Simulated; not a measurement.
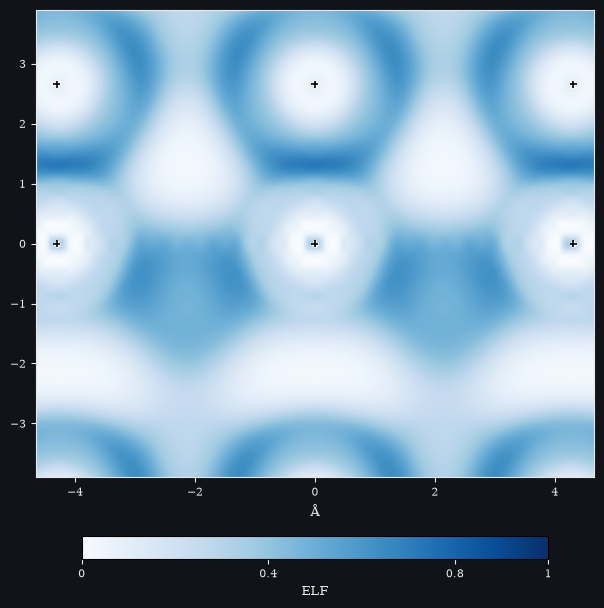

The ELF on a plane through atoms (crosses mark nuclei in the plane).

These are results of DFT PBEsol, scalar-relativistic, plane waves, PAW, not measurements.

Candidates:
A. GaSb, a = 4.31 Å, b = 4.31 Å, c = 7.10 Å, α = 90.00°, β = 90.00°, γ = 120.00°. Space group P6₃mc; a structure from a database of computed crystals, not necessarily the ambient phase; PAW files of the earlier set (soft_1).
B. InP, a = 4.15 Å, b = 4.15 Å, c = 13.68 Å, α = 86.13°, β = 85.17°, γ = 60.00°. Space group P1; a point of a scan over the structure, not its minimum; a structure from a database of computed crystals, not necessarily the ambient phase; not relaxed (largest force 1.0 eV/Å); PAW files of the earlier set (soft_1).

**Which candidate gave the map?**

Candidate A: GaSb on the (100) plane of the conventional cell, which holds Ga and Sb. Ga–Sb (2.66 Å): the ELF peaks at about 0.70 between the atoms.

Timing: of two timed runs behind this (PBEsol single point; inputs of 4 to 8 atoms), the shorter took 35 s of wall time and the longer 50 s, on 2 threads of Arm Neoverse N1. The hosts were shared, so the times are rough. The program was a development build.
